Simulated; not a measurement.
## Electronic structure of SiO2 in real space

Input

```
crystal:
  lattice:
    - [-4.47204052, 4.47204052, 2.61177035]
    - [4.47204052, -4.47204052, 2.61177035]
    - [4.47204052, 4.47204052, -2.61177035]
  atoms:
    - { symbol: Si, position: [0.82311142, 0.82311142, 0.64622284] }
    - { symbol: Si, position: [0.17688858, 0.82311142, 0.0] }
    - { symbol: Si, position: [0.82311142, 0.17688858, 0.0] }
    - { symbol: Si, position: [0.17688858, 0.17688858, 0.35377716] }
    - { symbol: O, position: [0.0, 0.79145134, 0.79145134] }
    - { symbol: O, position: [0.20854866, 0.0, 0.20854866] }
    - { symbol: O, position: [0.79145134, 0.0, 0.79145134] }
    - { symbol: O, position: [0.0, 0.20854866, 0.20854866] }
    - { symbol: O, position: [0.0, 0.0, 0.5] }
    - { symbol: O, position: [0.5, 0.0, 0.0] }
    - { symbol: O, position: [0.0, 0.5, 0.0] }
    - { symbol: O, position: [0.5, 0.5, 0.5] }
hamiltonian:
  xc: r2scan
  pseudopotentials: { kind: paw }
kpoints:
  mp_grid: { grid: [6, 6, 6] }
  band_path:
    path:
      - [[0.0, 0.0, 0.0], [0.0, 0.0, 0.5], [-0.5, 0.5, 0.5], [0.0, 0.0, 0.0], [0.3352704438, 0.3352704438, -0.3352704438], [0.25, 0.25, 0.25], [0.0, 0.5, 0.0], [-0.3352704438, 0.6647295562, 0.3352704438], [-0.5, 0.5, 0.5]]
      - [[0.0, 0.0, 0.5], [0.25, 0.25, 0.25]]
    npoints: 10
scf:
  occupations: { method: fermi_dirac, width: 0.05 }
  n_extra_bands: 30
output:
  forces: true
  stress: true
  eigenvalues: true
  fatbands: false
  write_density: true
  write_potential: true
  elf: true
  volumetric_format: npy
```

Run with:

```sh
dft run input.yaml --threads 4 --pin off --max-ram 11264MiB --backend cpu --events-out ev --progress --plain --runs-dir out
```

Below, planes, directions and counts refer to the conventional cell (a = 8.94 Å, b = 8.94 Å, c = 5.22 Å, α = 90.00°, β = 90.00°, γ = 90.00°).

Space group I4/mmm; a cell that goes back to a database of computed crystals (as listed there, or changed since), not necessarily the ambient phase.

Method: Kohn-Sham DFT of a periodic cell, r2SCAN, built-in PAW.

The density is the valence pseudo-density of a PAW calculation; it isn't the true density close to the nuclei.

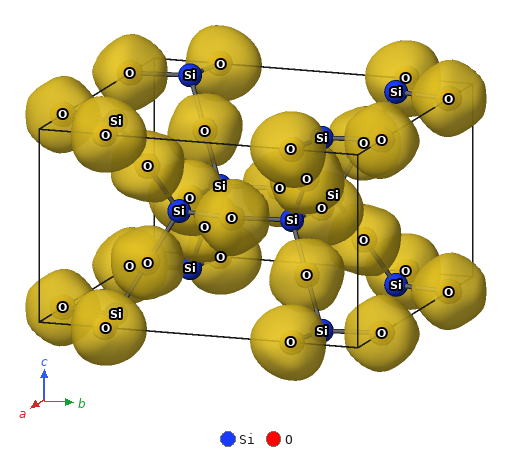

Figure 1. Isosurface of the ELF at 0.65 (yellow), seen slightly off an axis. Only the valence region is drawn (cores and ρ < 0.01 e/Å³ removed). Sticks mark near contacts.

Question: Where are the electrons localised?

Answer: The ELF exceeds this value in 16 regions on O in which the atom's valence shell and bonds are merged, counted in one cell of 24 atoms. Any copies at cell faces, edges or corners count once. Profiles from the grid: Si–O (1.60 Å): the ELF peaks at about 0.85 between the atoms, as expected for a shared but strongly polarised pair.

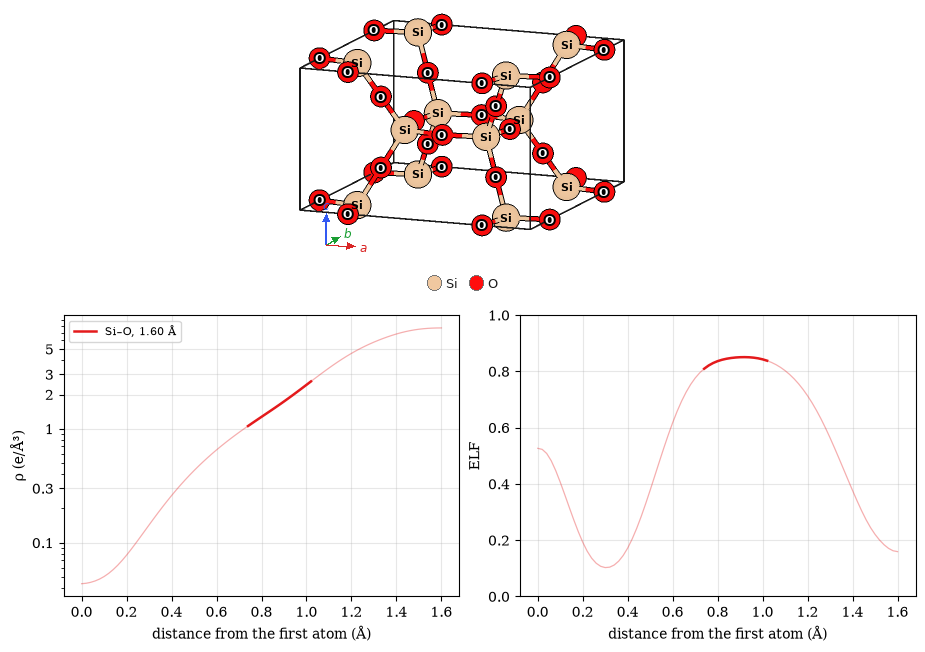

Figure 2. Valence electron density and ELF along straight lines between neighbouring atoms. Thin, pale parts lie inside the atomic spheres. The structure is drawn too.

Question: What can be read from the curves?

Answer: Si–O (1.60 Å): ρ is about 1.3 e/Å³ halfway; the ELF peaks at about 0.85 between the atoms, as expected for a polar covalent bond.

Question: Does the calculation make it a metal, or give it a gap?

Answer: It is gapped, with a Kohn–Sham gap of 6.1 eV on the k-point mesh (the band edges may lie off the mesh, which would make the gap smaller).

The r2SCAN band structure behind this (12 atoms in its input) took 71 s (wall time) on 4 threads of Intel Xeon at 2.5 GHz (Skylake/Cascade Lake), with a peak memory of 1.5 GiB. The host was shared, so the time is rough. The program was a development build.
